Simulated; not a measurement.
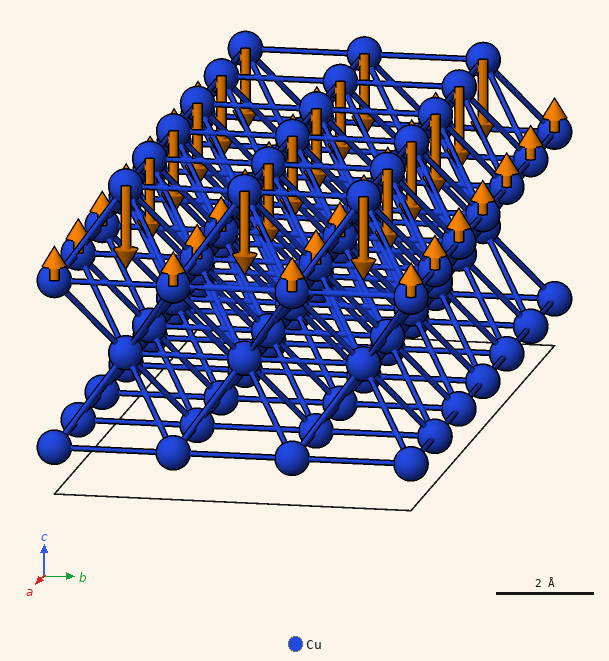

A constrained relaxation of a slab of composition Cu (cut from the Fm-3m phase). The starting structure is drawn; orange arrows show the displacements, magnified 50 times.

The picture is a ball-and-stick view of the 1 × 3 repeat of the cell, outlined in the plane, without the vacuum, seen slightly off an axis.

Case: flat (0 0 1) slab. 12 atoms are held fixed.

These are results of an electronic-structure code, DFT PBEsol, scalar-relativistic, plane waves, PAW, not measurements.

Input
```yaml
crystal:
  lattice:
    - [15.1181073815, 0.0, 0.0]
    - [0.0, 2.5196845636, 0.0]
    - [0.0, 0.0, 19.1267441655]
  atoms:
    - { symbol: Cu, position: [0.0, 0.0, 0.0784242204] }
    - { symbol: Cu, position: [0.0833333333, 0.5, 0.1715757796] }
    - { symbol: Cu, position: [0.1666666667, 0.0, 0.0784242204] }
    - { symbol: Cu, position: [0.25, 0.5, 0.1715757796] }
    - { symbol: Cu, position: [0.3333333333, 0.0, 0.0784242204] }
    - { symbol: Cu, position: [0.4166666667, 0.5, 0.1715757796] }
    - { symbol: Cu, position: [0.5, 0.0, 0.0784242204] }
    - { symbol: Cu, position: [0.5833333333, 0.5, 0.1715757796] }
    - { symbol: Cu, position: [0.6666666667, 0.0, 0.0784242204] }
    - { symbol: Cu, position: [0.75, 0.5, 0.1715757796] }
    - { symbol: Cu, position: [0.8333333333, 0.0, 0.0784242204] }
    - { symbol: Cu, position: [0.9166666667, 0.5, 0.1715757796] }
    - { symbol: Cu, position: [0.0, 0.0, 0.2647273388] }
    - { symbol: Cu, position: [0.0833333333, 0.5, 0.357878898] }
    - { symbol: Cu, position: [0.1666666667, 0.0, 0.2647273388] }
    - { symbol: Cu, position: [0.25, 0.5, 0.357878898] }
    - { symbol: Cu, position: [0.3333333333, 0.0, 0.2647273388] }
    - { symbol: Cu, position: [0.4166666667, 0.5, 0.357878898] }
    - { symbol: Cu, position: [0.5, 0.0, 0.2647273388] }
    - { symbol: Cu, position: [0.5833333333, 0.5, 0.357878898] }
    - { symbol: Cu, position: [0.6666666667, 0.0, 0.2647273388] }
    - { symbol: Cu, position: [0.75, 0.5, 0.357878898] }
    - { symbol: Cu, position: [0.8333333333, 0.0, 0.2647273388] }
    - { symbol: Cu, position: [0.9166666667, 0.5, 0.357878898] }
basis:
  ecutwfc: 420
kpoints:
  mp_grid: { grid: [3, 14, 1] }
hamiltonian:
  xc: pbesol
scf:
  occupations: { method: gaussian, width: 0.1 }
output:
  forces: true
  eigenvalues: true
  populations: true
  write_density: true
  write_potential: true
  elf: true
  volumetric_format: npy
relax:
  adjacent_minimum: "off"
  f_tol: 0.02
  max_steps: 45
  constraints: [{ sites: [0, 1, 2, 3, 4, 5, 6, 7, 8, 9, 10, 11] }]
efield:
  axis: 3
  dipole_correction: true
  ramp_width: 0.04
```

Launched with:
```bash
dft run input.yaml --threads 4 --pin off --max-ram 12288MiB --backend cpu --events-out ev --progress --plain --runs-dir out
```

Question: What happened in the run?

Answer: The energy falls by 34.2 meV per cell of the calculation in 2 accepted moves (3 points after the start). The largest force component left free by the constraints goes from 0.26 to 0.0068 eV/Å. 1 step only repeated the SCF at the same geometry. The largest moves, 0.036 Å, are those of Cu14, Cu16, Cu18, Cu20, Cu22 and Cu24. Cu14 goes along the normal (−c). The lattice vectors keep their values. Near-neighbour distances that change, for instance: Cu13–Cu14 2.520 → 2.484 Å, Cu10–Cu21 2.520 → 2.530 Å.

A run of the PBEsol relaxation behind this (24 atoms in its input) took 5.3 min of wall time on 4 threads of Intel Xeon 6975P-C (Granite Rapids), with a peak memory of 4.9 GiB. The host was shared, and the program was a development build.
